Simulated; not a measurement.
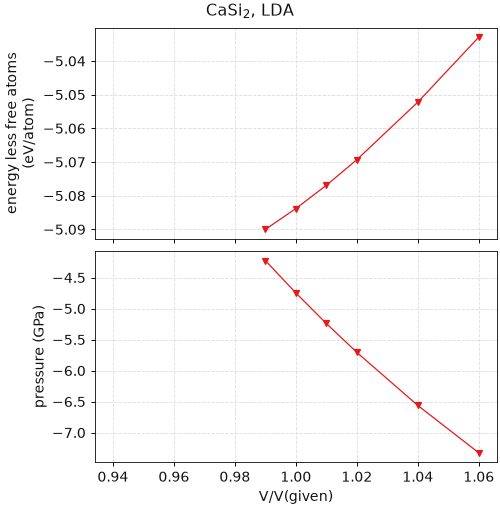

The plot gives the computed energy less free atoms and pressure against V/V(given) for CaSi₂, space group P-3m1 (No. 164).

Cell as given: a = 3.850 Å, b = 3.850 Å, c = 5.200 Å, α = 90.00°, β = 90.00°, γ = 120.00°; 3 atoms.

Calculation: periodic Kohn-Sham DFT of a crystal at fixed atoms, scaled to the stated factor times the given cell; pressure positive in compression, energy less spherical unpolarised free atoms. Level: LDA.

method all-electron LAPW; relativity scalar; k mesh 11×11×7; occupations Fermi–Dirac; smearing width 0.08 eV; basis error target 0.5 (meV/atom); nucleus Gaussian.

V(given) is 22.25 Å³/atom.

The points at V/V(given) 0.94, 0.96 and 0.98 are left out of the plot. What values does the calculation give there?

| V/V(given) | energy less free atoms (eV/atom) | pressure (GPa) |
| --- | --- | --- |
| 0.94 | −5.1091 | −1.125 |
| 0.96 | −5.1041 | −2.470 |
| 0.98 | −5.0955 | −3.672 |

Keep in mind: the volumes run don't bracket the minimum of the energy, so any equilibrium value is extrapolated; shape and atomic fractions are frozen while scaling, which makes layered, chain and framework solids too stiff.

Timing: 9 timed runs behind this (inputs of 3 atoms) needed 28 to 45 s of wall time each (median 34 s), on one thread of Arm Neoverse V1. Launch command: `dft run input.yaml --threads 1 --pin off --max-ram 4096MiB --backend cpu --events-out ev --progress --plain --runs-dir out`. The hosts were shared with other jobs. The program was a development build.
